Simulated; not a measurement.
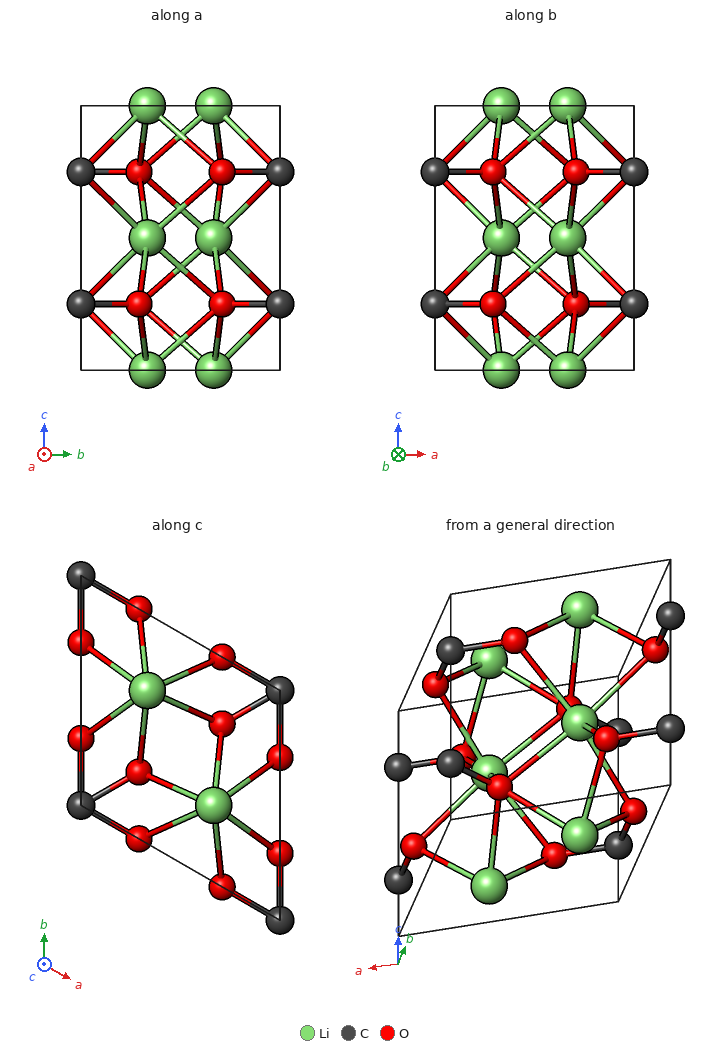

The crystal in a ball-and-stick representation, seen along the a axis, along the b axis, along the c axis and from a general direction. The frame is the conventional unit cell; atoms at its boundary are shown with their periodic copies.

Which compound is drawn?

Answer. Li₂CO₃. The cell holds 4 Li, 2 C, 6 O, counting shared atoms by their share.

Identify the Bravais lattice.

Answer. Primitive hexagonal.

What space-group symmetry does the structure have?

Answer. P6_3/mcm (No. 193), with Li on 4d, C on 2a and O on 6g.

What is O bonded to?

Answer. Each O has four Li and one C.

Is the bonded network molecular, chain-like, layered or three-dimensional?

Answer. With all bonds counted the structure is a three-dimensional framework. Leaving out the bonds to Li, what remains is separate CO3 groups.

The structure was taken from a structure as deposited in the Crystallography Open Database. Earlier steps of the study may have refined or changed the cell and positions. The program was used for an electronic-structure calculation on it.

At this level of theory the cell isn't at rest (compressed, at 11 GPa), so its distances can differ from those at equilibrium, the more so the softer the solid.

Time and hardware: the run behind this (12 atoms in its input) took 6.7 s on one thread of Arm Neoverse V1, with a peak memory of 0.37 GiB. Launch command: `dft run input.yaml --threads 1 --pin off --max-ram 2560MiB --backend cpu --events-out ev --progress --plain --runs-dir out`. The host was shared, and the program was a development build.
